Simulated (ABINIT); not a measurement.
# Run report: WC, phonon calculation (part 2 of 2)

The same run, continued: WC (Fm-3m, 2 atoms in the cell); Kohn-Sham DFT of a periodic cell, LDA, PseudoDojo NC SR LDA v0.4.1 standard, no spin polarisation (ABINIT 10.8.3); cutoff 1115.67 eV, 6×6×6 k-mesh, fermi-dirac of 0.05 eV. The structure derives from a Materials Project entry.

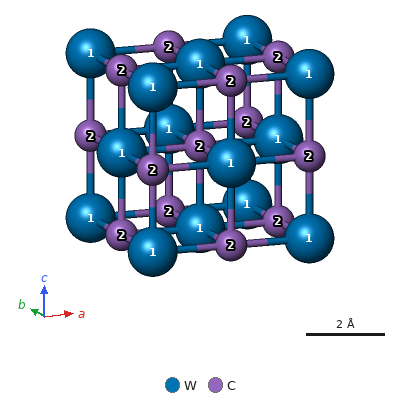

**Figure 1.** The structure as given in the input (ball-and-stick view of the cell 4 times as large as that of the calculation, set on its symmetry axes, seen slightly off an axis; atoms are numbered from 1 in the order of the input). An atom can appear more than once, as a periodic image.

Log, continued
```
================================================================================
== DATASET  2 ==================================================================

--- !DatasetInfo
iteration_state: {dtset: 2, }
dimensions: {natom: 2, nkpt: 432, mband: 17, nsppol: 1, nspinor: 1, nspden: 1, mpw: 1727, }
cutoff_energies: {ecut:  41.0, pawecutdg:  -1.0, }
electrons: {nelect:   1.80000000E+01, charge:   0.00000000E+00, occopt:   3.00000000E+00, tsmear:   1.83746611E-03, }
meta: {optdriver: 1, rfphon: 1, }
...

 mkfilename : getwfk/=0, take file _WFK from output of DATASET   1.

 Exchange-correlation functional for the present dataset will be:
  LDA: Perdew-Wang 92 LSD fit to Ceperley-Alder data - ixc=7
  J.P.Perdew and Y.Wang, PRB 45, 13244 (1992)

 Real(R)+Recip(G) space primitive vectors, cartesian coordinates (Bohr,Bohr^-1):
 R(1)=  0.0000000  4.0836361  4.0836361  G(1)= -0.1224399  0.1224399  0.1224399
 R(2)=  4.0836361  0.0000000  4.0836361  G(2)=  0.1224399 -0.1224399  0.1224399
 R(3)=  4.0836361  4.0836361  0.0000000  G(3)=  0.1224399  0.1224399 -0.1224399
 Unit cell volume ucvol=  1.3619811E+02 bohr^3
 Angles (23,13,12)=  6.00000000E+01  6.00000000E+01  6.00000000E+01 degrees
 setup1 : take into account q-point for computing boxcut.

 getcut: wavevector=  0.0000  0.0000  0.0000  ngfft=  36  36  36
         ecut(hartree)=     41.000   => boxcut(ratio)=   2.16264
--------------------------------------------------------------------------------

 ==>  initialize data related to q vector <==

 The list of irreducible perturbations for this q vector is:
    1)    idir= 1    ipert=   1
    2)    idir= 1    ipert=   2

================================================================================

 The perturbation idir=   2  ipert=   1 is
 symmetric of a previously calculated perturbation.
 So, its SCF calculation is not needed.

 The perturbation idir=   3  ipert=   1 is
 symmetric of a previously calculated perturbation.
 So, its SCF calculation is not needed.

 The perturbation idir=   2  ipert=   2 is
 symmetric of a previously calculated perturbation.
 So, its SCF calculation is not needed.

 The perturbation idir=   3  ipert=   2 is
 symmetric of a previously calculated perturbation.
 So, its SCF calculation is not needed.

--------------------------------------------------------------------------------
 Perturbation wavevector (in red.coord.)   0.000000  0.000000  0.000000
 Perturbation : displacement of atom   1   along direction   1
 Found     4 symmetries that leave the perturbation invariant.
 symkpt : the number of k-points, thanks to the symmetries,
 is reduced to   126 .

--------------------------------------------------------------------------------

--------------------------------------------------------------------------------

 dfpt_looppert : total number of electrons, from k and k+q
  fully or partially occupied states are    1.800000E+01 and    1.800000E+01.
 Initialisation of the first-order wave-functions :
  ireadwf=   0

--- !BeginCycle
iteration_state: {dtset: 2, }
solver: {iscf: 7, nstep: 80, nline: 4, wfoptalg: 0, }
tolerances: {tolvrs: 1.00E-08, }
...

     iter   2DEtotal(Ha)        deltaE(Ha) residm    vres2
-ETOT  1   3.4740554182757     -1.728E+03 4.590E+00 8.229E+02
 ETOT  2   2.7834936978387     -6.906E-01 8.273E-02 3.401E+01
 ETOT  3   2.7732161298808     -1.028E-02 4.446E-04 2.216E-01
 ETOT  4   2.7731635919230     -5.254E-05 9.389E-06 2.673E-03
 ETOT  5   2.7731628566677     -7.353E-07 2.520E-07 5.076E-05
 ETOT  6   2.7731628371510     -1.952E-08 5.191E-09 1.576E-07
 ETOT  7   2.7731628370694     -8.163E-11 1.495E-10 4.404E-09

 At SCF step    7       vres2   =  4.40E-09 < tolvrs=  1.00E-08 =>converged.
================================================================================

 ----iterations are completed or convergence reached----

 Mean square residual over all n,k,spin=   34.007E-14; max=  14.951E-11

 2DEtotal=    0.2773162837E+01 Ha. Also 2DEtotal=    0.754616050825E+02 eV
    (2DErelax=   -1.7287750588E+03 Ha. 2DEnonrelax=    1.7315482217E+03 Ha)
    (  non-var. 2DEtotal :    2.7731591848E+00 Ha)

--------------------------------------------------------------------------------
 Perturbation wavevector (in red.coord.)   0.000000  0.000000  0.000000
 Perturbation : displacement of atom   2   along direction   1
 Found     4 symmetries that leave the perturbation invariant.
 symkpt : the number of k-points, thanks to the symmetries,
 is reduced to   126 .

--------------------------------------------------------------------------------

--------------------------------------------------------------------------------

 dfpt_looppert : total number of electrons, from k and k+q
  fully or partially occupied states are    1.800000E+01 and    1.800000E+01.
 Initialisation of the first-order wave-functions :
  ireadwf=   0

--- !BeginCycle
iteration_state: {dtset: 2, }
solver: {iscf: 7, nstep: 80, nline: 4, wfoptalg: 0, }
tolerances: {tolvrs: 1.00E-08, }
...

     iter   2DEtotal(Ha)        deltaE(Ha) residm    vres2
-ETOT  1   4.5234619821073     -5.488E+02 2.709E+00 7.223E+03
 ETOT  2   2.8442439457554     -1.679E+00 3.804E-02 2.469E+02
 ETOT  3   2.7737740550266     -7.047E-02 1.126E-03 2.403E+00
 ETOT  4   2.7731634813778     -6.106E-04 8.093E-06 3.090E-02
 ETOT  5   2.7731544633342     -9.018E-06 2.208E-07 5.464E-05
 ETOT  6   2.7731544468645     -1.647E-08 7.093E-09 3.236E-07
 ETOT  7   2.7731544467772     -8.731E-11 1.088E-10 4.459E-09

 At SCF step    7       vres2   =  4.46E-09 < tolvrs=  1.00E-08 =>converged.
================================================================================

 ----iterations are completed or convergence reached----

 Mean square residual over all n,k,spin=   40.642E-14; max=  10.880E-11

 2DEtotal=    0.2773154447E+01 Ha. Also 2DEtotal=    0.754613767710E+02 eV
    (2DErelax=   -5.5055327428E+02 Ha. 2DEnonrelax=    5.5332642873E+02 Ha)
    (  non-var. 2DEtotal :    2.7731558897E+00 Ha)

================================================================================

 ---- first-order wavefunction calculations are completed ----

 ==> Compute Derivative Database <==

  Dynamical matrix, in cartesian coordinates,
   if specified in the inputs, asr has been imposed
     j1       j2             matrix element
  dir pert dir pert     real part    imaginary part

   1    1   1    1         0.0831470890         0.0000000000
   1    1   1    2        -0.0831470890         0.0000000000

   2    1   2    1         0.0831470890         0.0000000000
   2    1   2    2        -0.0831470890         0.0000000000

   3    1   3    1         0.0831470890         0.0000000000
   3    1   3    2        -0.0831470890         0.0000000000

   1    2   1    1        -0.0831469805         0.0000000000
   1    2   1    2         0.0831469805         0.0000000000

   2    2   2    1        -0.0831469805         0.0000000000
   2    2   2    2         0.0831469805         0.0000000000

   3    2   3    1        -0.0831469805         0.0000000000
   3    2   3    2         0.0831469805         0.0000000000

  Phonon wavevector (reduced coordinates) :  0.00000  0.00000  0.00000
 Phonon energies in Hartree :
   0.000000E+00  0.000000E+00  0.000000E+00  2.011388E-03  2.011388E-03
   2.011388E-03
 Phonon frequencies in cm-1    :
   0.000000E+00  0.000000E+00  0.000000E+00  4.414486E+02  4.414486E+02
   4.414486E+02

== END DATASET(S) ==============================================================
================================================================================

 -outvars: echo values of variables after computation  --------
            acell      5.7751335022E+00  5.7751335022E+00  5.7751335022E+00 Bohr
           etotal1    -8.1943418726E+01
           etotal2     2.7731544468E+00
            fcart1    -0.0000000000E+00 -0.0000000000E+00 -0.0000000000E+00
                      -0.0000000000E+00 -0.0000000000E+00 -0.0000000000E+00
            fcart2     0.0000000000E+00  0.0000000000E+00  0.0000000000E+00
                       0.0000000000E+00  0.0000000000E+00  0.0000000000E+00
            rprim      0.0000000000E+00  7.0710678120E-01  7.0710678120E-01
                       7.0710678120E-01  0.0000000000E+00  7.0710678120E-01
                       7.0710678120E-01  7.0710678120E-01  0.0000000000E+00
           strten1     9.7566272259E-06  9.7566272259E-06  9.7566272259E-06
                       0.0000000000E+00  0.0000000000E+00  0.0000000000E+00
           strten2     0.0000000000E+00  0.0000000000E+00  0.0000000000E+00
                       0.0000000000E+00  0.0000000000E+00  0.0000000000E+00
           xangst      0.0000000000E+00  0.0000000000E+00  0.0000000000E+00
                       2.1609671400E+00  2.1609671400E+00  2.1609671400E+00
             xred      0.0000000000E+00  0.0000000000E+00  0.0000000000E+00
                       5.0000000000E-01  5.0000000000E-01  5.0000000000E-01
 Calculation completed.
```

File anaddb.abo
```
.Version 10.8.3 of ANADDB
================================================================================

 -outvars_anaddb: echo values of input variables ----------------------

 Miscellaneous information :
       eivec         1
         asr         1
      chneut         0
 First list of wavevector (reduced coord.) :
       nph1l         1
       qph1l
                     0.00000000E+00  0.00000000E+00  0.00000000E+00    1.000E+00

================================================================================

 read the DDB information and perform some checks

  ==== Info on the Cryst% object ====
 Real(R)+Recip(G) space primitive vectors, cartesian coordinates (Bohr,Bohr^-1):
 R(1)=  0.0000000  4.0836361  4.0836361  G(1)= -0.1224399  0.1224399  0.1224399
 R(2)=  4.0836361  0.0000000  4.0836361  G(2)=  0.1224399 -0.1224399  0.1224399
 R(3)=  4.0836361  4.0836361  0.0000000  G(3)=  0.1224399  0.1224399 -0.1224399
 Unit cell volume ucvol=  1.3619811E+02 bohr^3
 Angles (23,13,12)=  6.00000000E+01  6.00000000E+01  6.00000000E+01 degrees
 Time-reversal symmetry is present
 Reduced atomic positions [iatom, xred, symbol]:
    1)    0.0000000  0.0000000  0.0000000   W
    2)    0.5000000  0.5000000  0.5000000   C

 DDB file with 3 blocks has been read.

================================================================================

 Treat the first list of vectors

  Phonon wavevector (reduced coordinates) :  0.00000  0.00000  0.00000
 Phonon energies in Hartree :
   0.000000E+00  0.000000E+00  0.000000E+00  2.011388E-03  2.011388E-03
   2.011388E-03
 Phonon frequencies in cm-1    :
   0.000000E+00  0.000000E+00  0.000000E+00  4.414486E+02  4.414486E+02
   4.414486E+02

 Eigendisplacements
 (will be given, for each mode : in cartesian coordinates
   for each atom the real part of the displacement vector,
   then the imaginary part of the displacement vector - absolute values smaller than 1.0d-7 are set to zero)
  Mode number    1   Energy    0.000000E+00
 Attention : low frequency mode.
   (Could be unstable or acoustic mode)
   1  0.00000000E+00  0.00000000E+00 -1.67357796E-03
      0.00000000E+00  0.00000000E+00  0.00000000E+00
   2  0.00000000E+00  0.00000000E+00 -1.67357905E-03
      0.00000000E+00  0.00000000E+00  0.00000000E+00
  Mode number    2   Energy    0.000000E+00
 Attention : low frequency mode.
   (Could be unstable or acoustic mode)
   1  0.00000000E+00  1.67357796E-03  0.00000000E+00
      0.00000000E+00  0.00000000E+00  0.00000000E+00
   2  0.00000000E+00  1.67357905E-03  0.00000000E+00
      0.00000000E+00  0.00000000E+00  0.00000000E+00
  Mode number    3   Energy    0.000000E+00
 Attention : low frequency mode.
   (Could be unstable or acoustic mode)
   1  1.67357796E-03  0.00000000E+00  0.00000000E+00
      0.00000000E+00  0.00000000E+00  0.00000000E+00
   2  1.67357905E-03  0.00000000E+00  0.00000000E+00
      0.00000000E+00  0.00000000E+00  0.00000000E+00
  Mode number    4   Energy    2.011388E-03
   1  0.00000000E+00  0.00000000E+00 -4.27763765E-04
      0.00000000E+00  0.00000000E+00  0.00000000E+00
   2 -4.95566141E-07 -7.93084059E-07  6.54769102E-03
      0.00000000E+00  0.00000000E+00  0.00000000E+00
  Mode number    5   Energy    2.011388E-03
   1  0.00000000E+00  4.27763764E-04  0.00000000E+00
      0.00000000E+00  0.00000000E+00  0.00000000E+00
   2 -6.60410055E-07 -6.54769100E-03 -7.93134041E-07
      0.00000000E+00  0.00000000E+00  0.00000000E+00
  Mode number    6   Energy    2.011388E-03
   1  4.27763766E-04  0.00000000E+00  0.00000000E+00
      0.00000000E+00  0.00000000E+00  0.00000000E+00
   2 -6.54769103E-03  6.60470078E-07 -4.95486143E-07
      0.00000000E+00  0.00000000E+00  0.00000000E+00

 Analysis of degeneracies and characters (maximum tolerance=1.00E-06 a.u.)
 For each vibration mode, or group of modes if degenerate,
 the characters are given for each symmetry operation (see the list in the log file).
 Symmetry characters of vibration mode #   1
       degenerate with vibration modes #   2 to    3
  3.0 -3.0 -1.0  1.0 -1.0  1.0 -1.0  1.0  1.0 -1.0 -1.0  1.0  1.0 -1.0 -1.0  1.0
  0.0 -0.0  0.0 -0.0 -0.0  0.0  0.0 -0.0  1.0 -1.0 -1.0  1.0 -1.0  1.0  1.0 -1.0
  0.0 -0.0 -0.0  0.0 -0.0  0.0  0.0 -0.0  1.0 -1.0  1.0 -1.0 -1.0  1.0 -1.0  1.0
 Symmetry characters of vibration mode #   4
       degenerate with vibration modes #   5 to    6
  3.0 -3.0 -1.0  1.0 -1.0  1.0 -1.0  1.0  1.0 -1.0 -1.0  1.0  1.0 -1.0 -1.0  1.0
  0.0 -0.0 -0.0  0.0  0.0 -0.0 -0.0  0.0  1.0 -1.0 -1.0  1.0 -1.0  1.0  1.0 -1.0
  0.0 -0.0  0.0 -0.0 -0.0  0.0 -0.0  0.0  1.0 -1.0  1.0 -1.0 -1.0  1.0 -1.0  1.0

================================================================================

 anaddb : the run completed successfully.
```

This output came from the following input.

Input
```
ndtset 2

pp_dirpath "./"
pseudos "W.upf, C.upf"

acell 3.0560690372 3.0560690372 3.0560690372 Angstrom
rprim
     0.0000000000     0.7071067812     0.7071067812
     0.7071067812     0.0000000000     0.7071067812
     0.7071067812     0.7071067812     0.0000000000
ntypat 2
znucl 74 6
natom 2
typat 1 2
chkprim 0
chksymtnons 0
tolsym 1.0e-6
xred
            0.0            0.0            0.0
            1/2            1/2            1/2

ecut 41.0
ecutsm 0.5

ngkpt 6 6 6
nshiftk 4
shiftk
     0.5000000000     0.5000000000     0.5000000000
     0.5000000000     0.0000000000     0.0000000000
     0.0000000000     0.5000000000     0.0000000000
     0.0000000000     0.0000000000     0.5000000000

ixc 7

nband 17
occopt 3
tsmear 0.05 eV

nstep 80

prteig 0
prtebands 0
prtwf 0
prtden 0
prtpot 0

kptopt1 1
tolvrs1 1.0e-15
prtwf1 1
tolwfr1 1.0e-14
nbdbuf1 4
nline1 6

rfphon2 1
rfatpol2 1 2
rfdir2 1 1 1
getwfk2 1
kptopt2 2
nqpt2 1
qpt2 0.0 0.0 0.0
tolvrs2 1.0e-8
```

File mrgddb.in
```
merged_DDB
WC
2
runo_DS1_DDB
runo_DS2_DDB
```

File anaddb.abi
```
ddb_filepath "merged_DDB"
output_file "anaddb.abo"
outdata_prefix "ana"
asr 1
chneut 0
dipdip 0
dieflag 0
enunit 0
eivec 1
nph1l 1
qph1l 0.0 0.0 0.0 1.0
```

Launched with:
```bash
abinit run.abi > log 2>&1
mrgddb < mrgddb.in > mrgddb.log 2>&1
anaddb anaddb.abi > anaddb.log 2>&1
```

Summary

| quantity | value |
| --- | --- |
| outcome | converged |
| space group (tolerance 0.01 Å) | Fm-3m (225) |
| electrons treated | 18 |
| free energy | −2229.7940 eV |
| Fermi energy | 19.157 eV |
| pressure | −0.29 GPa |
| largest force (length of the vector) | under 0.001 eV/Å |
| hardware | 1 thread of Intel Xeon @ 2.50GHz (Skylake/Cascade Lake), 32 GiB of memory available, shared host |

Remarks

Points of doubt noted for this run: k mesh coarse for metal response. Spin–orbit coupling is left out, which matters for W.
